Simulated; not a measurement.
Consider this structure.

```
CELL_PARAMETERS angstrom
2.97545 0.00000 0.00000
-1.48773 2.57682 0.00000
0.00000 0.00000 13.82571
ATOMIC_POSITIONS crystal
Sn 0.66667 0.33333 0.33333
O 0.33333 0.66667 0.40384
O 0.00000 0.00000 0.26283
Sn 0.33333 0.66667 0.66667
O 0.00000 0.00000 0.73717
O 0.66667 0.33333 0.59616
Sn 0.00000 0.00000 0.00000
O 0.66667 0.33333 0.07050
O 0.33333 0.66667 0.92950
```

Before looking at a picture, describe the arrangement of atoms.

Answer. Composition: SnO2. It belongs to space group R-3m (No. 166) and has a rhombohedral (trigonal R) lattice. The arrangement is known as cadmium chloride (CdCl₂) type. Counting shared atoms by their share gives 3 Sn, 6 O, or 9 atoms. Each Sn has six O in a distorted octahedral arrangement at 1.98 Å. Each O atom is coordinated by three Sn in a trigonal pyramidal arrangement at 1.98 Å. Some metal-metal contacts may not be counted. The contacts within bonding distance build SnO2 layers parallel to (001).

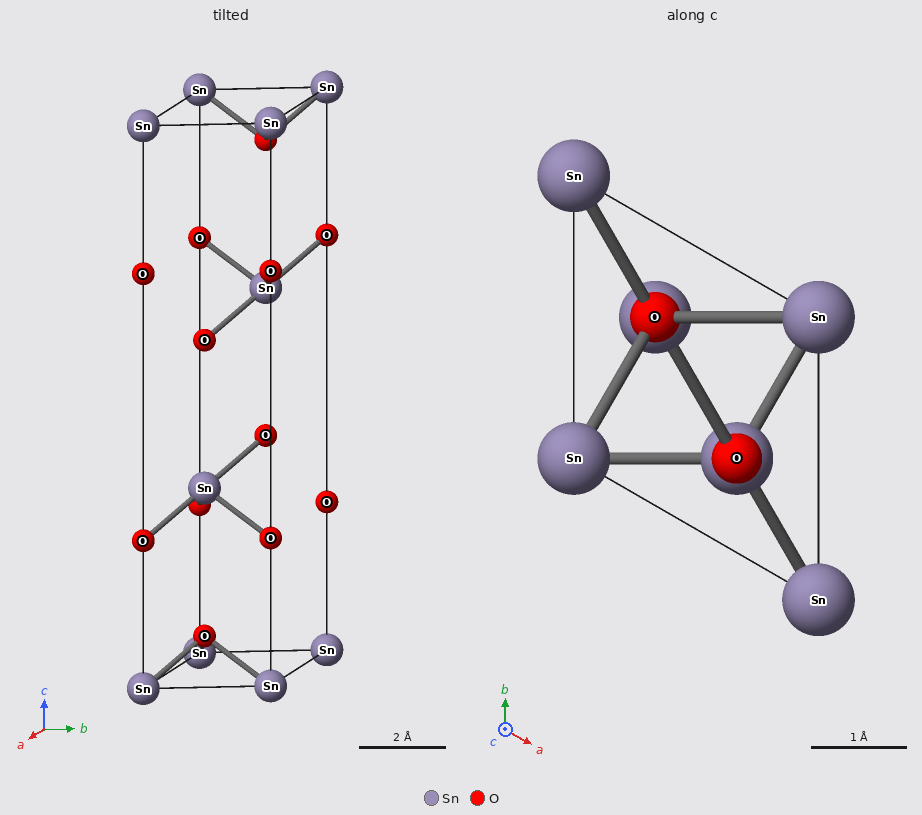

Crystal structure, ball-and-stick style, seen slightly off an axis and along the c axis. Thin lines show the conventional unit cell, with boundary atoms drawn in all their periodic places. Colours: tin purple, oxygen red.

The structure comes from a structure listed in the Materials Project. The cell was then strained or its atoms displaced on purpose. It went into a calculation with the program.

At this level of theory the cell isn't at rest (compressed, at 48 GPa and forces up to 3.0 eV/Å), so its distances can differ from those at equilibrium, the more so the softer the solid.

The PBE+D3(BJ) single point behind this (3 atoms in its input) took 7.3 s of wall time on one thread (processor not recorded). Launch command: `dft run input.yaml --threads 1 --pin off --max-ram 1228MiB --backend cpu --events-out ev --progress --plain --runs-dir out`. The program was a development build.
